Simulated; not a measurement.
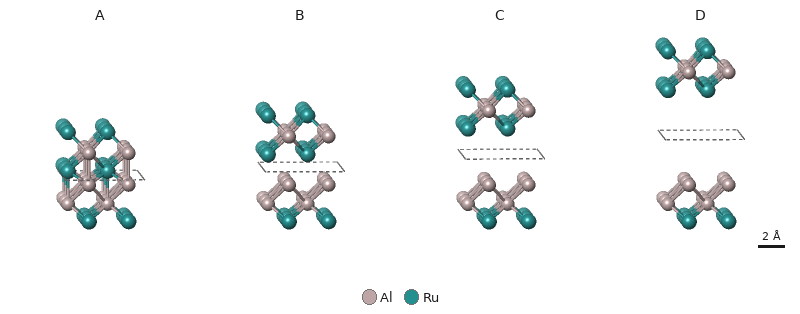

Frames of a one-coordinate scan of solid Al₃Ru₂ (I4/mmm). The picture is a ball-and-stick view of the layers on both sides of the dashed plane, seen from the side, nearly along that plane.

Method: DFT r2SCAN, scalar-relativistic, plane waves, PAW. Settings: plane-wave cutoff 500 eV; k-point mesh 15 × 15 × 4; occupations gaussian; smearing width 0.15 eV; no spin polarisation. Energies (free energies at the smearing named) are counted from the relaxed crystal.

> Which coordinate changes from frame to frame?

The crystal is pulled apart rigidly along the normal of the (0 0 1) plane of the conventional cell, at a cut between a plane of Al below and one of Ru above, 1.26 Å apart. In the frames the opening is −0.30 Å (A), 1.00 Å (B), 3.00 Å (C), 6.00 Å (D). One cut stands in each cell, which starts 14.3 Å high; nothing is relaxed, and the dashed outline marks the cut. Their energies are 1.05 J/m², 3.81 J/m², 7.59 J/m², 7.84 J/m².

Cost: 7 of the runs behind this (r2SCAN single point; inputs of 10 atoms) needed 37 to 77 s of wall time each (median 71 s), on 2 threads of Arm Neoverse V2. The hosts were shared, and the program was a development build.
